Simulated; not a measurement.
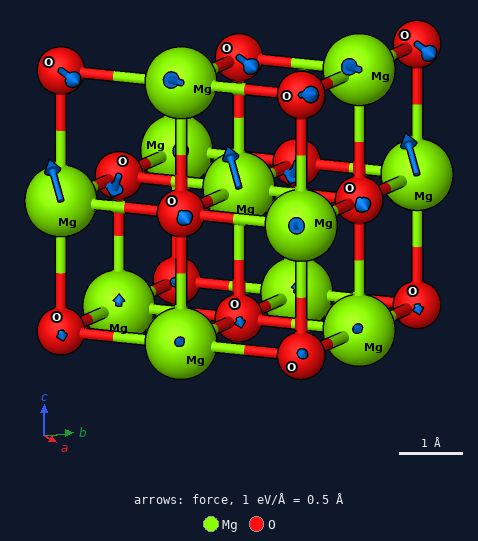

Starting geometry of a slab of composition MgO (cut from the Fm-3m phase) with the computed forces as blue arrows. A ball-and-stick model of the atoms within 4.2 Å of the atom that moves most (axes of the 1 × 2 repeat of the cell, outlined in the plane, without the vacuum (origin shifted)), seen slightly off an axis.

Case: stripe of 2 of 4 rows, two steps. 8 atoms are held fixed.

These are results of DFT PBE, scalar-relativistic, plane waves, PAW, not measurements.

Input file:
```yaml
crystal:
  lattice:
    - [12.0312932432, 0.0, 0.0]
    - [0.0, 3.0078233108, 0.0]
    - [0.0, 0.0, 18.380556779]
  atoms:
    - { symbol: Mg, position: [0.0, 0.0, 0.081607974] }
    - { symbol: Mg, position: [0.125, 0.5, 0.1973200433] }
    - { symbol: O, position: [0.0, 0.0, 0.1973200433] }
    - { symbol: O, position: [0.125, 0.5, 0.081607974] }
    - { symbol: Mg, position: [0.25, 1.0, 0.081607974] }
    - { symbol: Mg, position: [0.375, 0.5, 0.1973200433] }
    - { symbol: O, position: [0.25, 1.0, 0.1973200433] }
    - { symbol: O, position: [0.375, 0.5, 0.081607974] }
    - { symbol: Mg, position: [0.5, 1.0, 0.081607974] }
    - { symbol: Mg, position: [0.625, 0.5, 0.1973200433] }
    - { symbol: O, position: [0.5, 1.0, 0.1973200433] }
    - { symbol: O, position: [0.625, 0.5, 0.081607974] }
    - { symbol: Mg, position: [0.75, 1.0, 0.081607974] }
    - { symbol: Mg, position: [0.875, 0.5, 0.1973200433] }
    - { symbol: O, position: [0.75, 1.0, 0.1973200433] }
    - { symbol: O, position: [0.875, 0.5, 0.081607974] }
    - { symbol: Mg, position: [0.0, 0.0, 0.3130321126] }
    - { symbol: O, position: [0.125, 0.5, 0.3130321126] }
    - { symbol: Mg, position: [0.25, 1.0, 0.3130321126] }
    - { symbol: O, position: [0.375, 0.5, 0.3130321126] }
    - { symbol: Mg, position: [0.5, 1.0, 0.3130321126] }
    - { symbol: O, position: [0.625, 0.5, 0.3130321126] }
    - { symbol: Mg, position: [0.75, 1.0, 0.3130321126] }
    - { symbol: O, position: [0.875, 0.5, 0.3130321126] }
    - { symbol: Mg, position: [0.125, 0.5, 0.4287441819] }
    - { symbol: O, position: [0.0, 0.0, 0.4287441819] }
    - { symbol: Mg, position: [0.375, 0.5, 0.4287441819] }
    - { symbol: O, position: [0.25, 1.0, 0.4287441819] }
basis:
  ecutwfc: 420
kpoints:
  mp_grid: { grid: [2, 8, 1] }
hamiltonian:
  xc: pbe
scf:
  occupations: { method: gaussian, width: 0.05 }
output:
  forces: true
  eigenvalues: true
  populations: true
  write_density: true
  write_potential: true
  elf: true
  volumetric_format: npy
relax:
  adjacent_minimum: "off"
  f_tol: 0.02
  max_steps: 45
  constraints: [{ sites: [0, 3, 4, 7, 8, 11, 12, 15] }]
efield:
  axis: 3
  dipole_correction: true
  ramp_width: 0.04
```

Launched with:
```bash
dft run input.yaml --threads 4 --pin off --max-ram 12288MiB --backend cpu --events-out ev --progress --plain --runs-dir out
```

### What follows when this structure is relaxed?

It isn't relaxed: the largest force vector, on Mg27, is 1.91 eV/Å. The final displacements follow the starting forces only in part (cosine between the two patterns 0.81). The largest moves, 0.35 Å, are those of Mg17 and Mg27. Mg17 goes at 29° to the normal (+c side). By element the largest moves are Mg 0.35 Å, O 0.24 Å. The lattice vectors keep their values. Some distances before and after: O3–Mg17 2.127 → 2.455 Å, Mg25–O26 2.127 → 1.865 Å, Mg19–O28 2.127 → 2.361 Å, Mg25–O28 2.127 → 2.340 Å. Bond angles that change, for instance: Mg25–O26–Mg25 90.0° → 107.5°, O18–Mg17–O24 180.0° → 162.6°, O24–Mg17–O26 90.0° → 106.9°. After 8 accepted moves (9 points after the start) the energy has fallen by 1.554 eV per cell of the calculation. The largest force component left free by the constraints goes from 1.9 to 0.012 eV/Å. The line search rejected the trial step at point 5 of the run, counted from 0. The run took 3.9 min on 4 threads of Intel(R) Xeon(R) Platinum 8488C (Sapphire Rapids), with other jobs on the host, peak memory 2.2 GiB.
